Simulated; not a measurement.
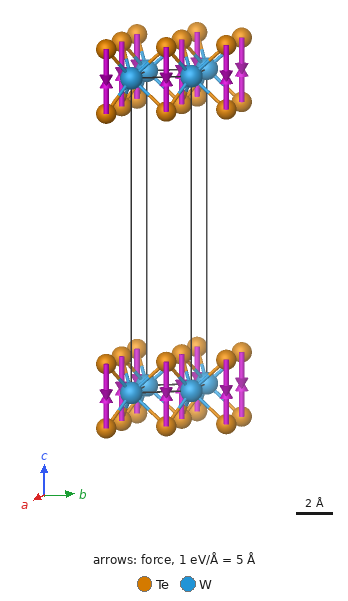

Starting geometry of a crystal of Te₂W (set up in P-6m2) with the computed forces as purple arrows. The picture is a ball-and-stick view of the cell of the calculation, seen slightly off an axis.

Case: volume × 1.06, shape and atoms relaxed.

Method: DFT PBE+D3(BJ), scalar-relativistic, plane waves, PAW.

The input:
```yaml
crystal:
  lattice:
    - [3.5445154811, 0.0, 0.0]
    - [-1.7722577405, 3.0696404507, 0.0]
    - [0.0, 0.0, 18.0273698625]
  atoms:
    - { symbol: Te, position: [0.3333333333, 0.6666666667, 0.897890159] }
    - { symbol: Te, position: [0.3333333333, 0.6666666667, 0.102109841] }
    - { symbol: W, position: [0.0, 0.0, 0.0] }
basis:
  ecutwfc: 420
kpoints:
  mp_grid: { grid: [9, 9, 2] }
hamiltonian:
  xc: pbe
  dispersion: d3bj
scf:
  occupations: { method: gaussian, width: 0.02 }
output:
  forces: true
  stress: true
  eigenvalues: true
relax:
  adjacent_minimum: "off"
  f_tol: 0.01
  max_steps: 30
  cell: { stress_tol: 0.1, fix: [volume] }
```

Run as
```bash
dft run input.yaml --threads 1 --pin off --max-ram 2560MiB --backend cpu --events-out ev --progress --plain --runs-dir out
```

### What follows when this structure is relaxed?

It isn't relaxed: the largest force vector, on Te atoms, is 0.43 eV/Å. The atoms end up moving mostly along the starting forces (cosine between the two patterns 1.00). Over 3 accepted moves (5 points after the start) the energy falls by 6.7 meV per atom. Largest force component: 0.43 eV/Å at the start, 0.0036 eV/Å at the end. Pressure: −1.15 GPa at the start and −0.01 GPa at the end. The line search rejected the trial step at point 1 of the run, counted from 0. At 1 point the geometry stayed and the basis and grid were re-selected for the new cell (energy shift of less than 0.05 meV per atom at most each time). The largest moves relative to the cell, 0.053 Å, are those of Te1 and Te2. Te1 goes along +c. W stays in place. The drawn cell changes at constant volume: a = b 3.545 → 3.511 Å (−1.0 %), c 18.027 → 18.375 Å (+1.9 %). Some distances before and after: Te1–W3 2.753 → 2.726 Å. The space group stays P-6m2 (No. 187). Cost: 82 s on 1 thread of Intel(R) Xeon(R) Platinum 8375C CPU @ 2.90GHz (Ice Lake), on a shared host, peak memory 0.51 GiB.
